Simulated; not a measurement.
Hf₁₅RuO₃₂ (cell with a defect)

```xyz
48
Lattice="0.0000 7.2086 5.2640 7.2086 0.0000 -5.2640 -7.2086 0.0000 -5.2640" Properties=species:S:1:pos:R:3 pbc="T T T"
Ru   -1.8022    1.8022   -2.6320
Hf   -1.8022    5.4617    2.6204
Hf    1.7470    1.8022   -2.6204
Hf   -5.3513    1.8022   -2.6204
Hf    1.8022    5.4065   -2.6320
Hf    1.8022    5.4065    2.6320
Hf    5.4065    1.8022   -2.6320
Hf   -1.8022    5.3512   -2.6437
Hf   -0.0309    3.6063    0.0212
Hf    7.1778    7.2066    0.0211
Hf    3.6024    3.5735   -0.0211
Hf   -3.5735    3.6063    0.0212
Hf    3.6352    7.2066    0.0211
Hf   -3.6063    0.0309   -5.2851
Hf    0.0019    3.5735   -5.2851
Hf    0.0019    0.0309   -5.2851
O    -3.4930    1.8022   -1.5807
O     3.5776    5.3582   -1.6177
O    -0.1113    1.8022   -1.5807
O     0.0019    1.8022   -6.8675
O     0.0268    5.4547   -1.6178
O     0.0267    5.3582    3.6462
O     3.6024    1.8022   -1.6035
O    -3.6311    5.4547   -1.6178
O    -1.8022    3.7003   -1.0691
O     5.4065    7.1127   -1.0692
O     1.7600    3.5259   -1.0096
O     1.8443    3.5259   -6.2735
O     1.8443    0.0784   -6.2735
O    -5.4486    0.0784   -6.2735
O    -1.8022    3.5940   -6.2918
O    -1.8022    0.0103   -6.2918
O    -1.8022    3.4930   -3.6833
O    -1.8022    0.1113   -3.6833
O     1.8504    3.6310   -3.6462
O    -5.4547    3.6310   -3.6462
O     1.7539    7.1819   -3.6462
O     1.8505    7.1819    1.6178
O     5.4065    3.6063   -3.6604
O    -1.8022    7.2067   -3.6605
O    -3.7002    1.8022   -4.1949
O    -3.5259    5.4486    1.0096
O     0.0959    1.8022   -4.1949
O    -0.0103    1.8022    1.0278
O    -0.0784    5.3643   -4.2544
O    -0.0784    5.4486    1.0096
O     3.6146    1.8022   -4.2362
O     3.6827    5.3643    1.0096
```

The program warned that a starting moment wasn't kept; spin-polarised, but the moments vanished.

Theory: DFT PBE, scalar-relativistic, plane waves, PAW.

What can the converged valence pseudo-density and electron localisation function tell about the bonding?

Answer. Ru–O (1.99 Å): ρ at the midpoint is about 0.86 e/Å³; the ELF peaks at about 0.80 in the valence shell of O, 0.6 Å from its nucleus, and is about 0.25 at the midpoint (no shared electron pair shows on this line).
Hf–O (2.05 Å): ρ is about 0.86 e/Å³ halfway; the ELF peaks at about 0.85 in the valence shell of O, 0.6 Å from its nucleus, and drops to about 0.20 between the two atoms (no localised pair shows between them).
Hf–O (2.08 Å): the density is about 0.78 e/Å³ at the midpoint; the ELF peaks at about 0.85 in the valence shell of O, 0.6 Å from its nucleus, and drops to about 0.20 between the two atoms (no localised pair shows between them).

Does the calculation make it a metal, or give it a gap?

Answer. It is gapped, with a Kohn–Sham gap of 1.4 eV at the computed k-points, an upper bound to the gap of this method.

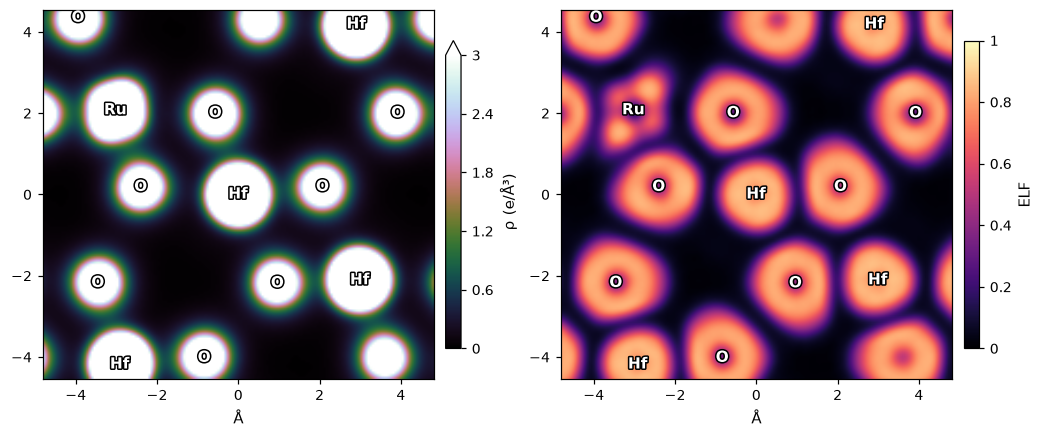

Computed valence pseudo-density and electron localisation function on the (001) plane of the calculation cell, in this order. Atoms just off the plane (O, 0.3 Å away) can leave unmarked features too.

Run time: the PBE relaxation behind this (48 atoms in its input) took 8.8 min on 4 threads of virtual AMD Turin (Zen 5), with a peak memory of 4.1 GiB. The command was `dft run input.yaml --threads 4 --pin off --max-ram 10240MiB --backend cpu --events-out ev --progress --plain --runs-dir out`. The host was shared with other jobs. The program was a development build.
